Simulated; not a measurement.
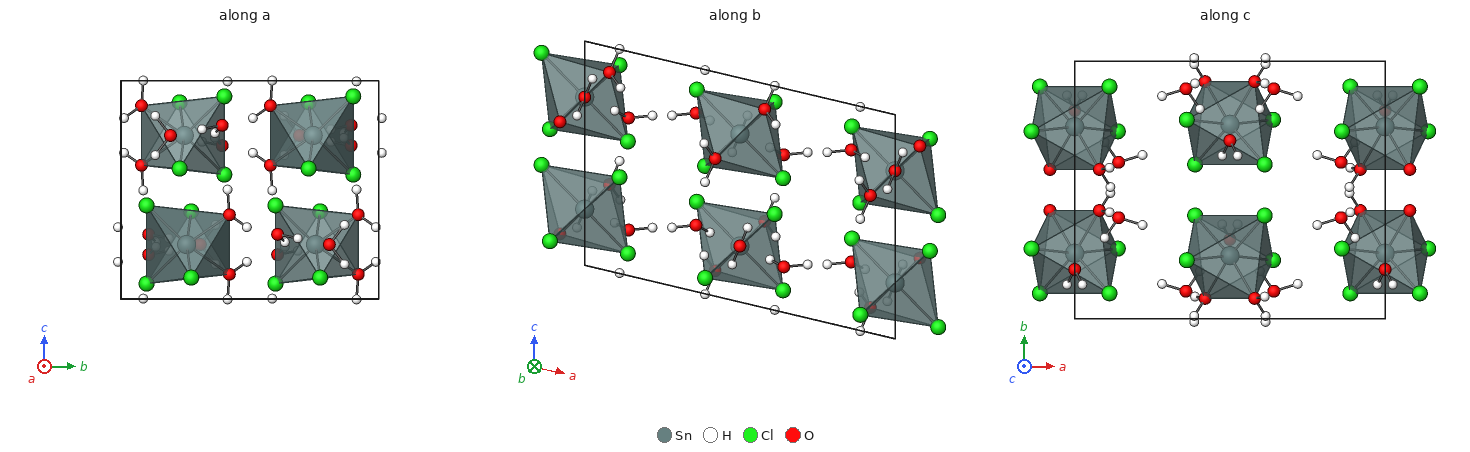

View along the a axis, along the b axis and along the c axis, drawn as a polyhedral model. The conventional unit cell is drawn as a box. A few atoms beyond the faces are included.

Size of the cell: a = 12.49 Å, b = 10.10 Å, c = 8.78 Å, α = 90.00°, β = 103.35°, γ = 90.00°.

The composition is SnH$_{10}$Cl$_{4}$O$_{5}$.

Which Bravais lattice does it have?

Answer. Base-centred monoclinic.

What are the neighbours of Cl?

Answer. One Sn at about 2.4 Å.

How is H coordinated?

Answer. Each H has one O at about 1.0 Å.

Is the bonded network molecular, chain-like, layered or three-dimensional?

Answer. The bonds build separate SnH4Cl4O2 and H2O groups.

Starting structure: a structure listed in the Materials Project. Earlier steps of the study may have refined or changed the cell and positions. It went into a calculation with the program.

Time and hardware: the run behind this (40 atoms in its input) took 3.1 min (wall time) on one thread of Arm Neoverse V1. The host was shared with other jobs. The program was a development build.
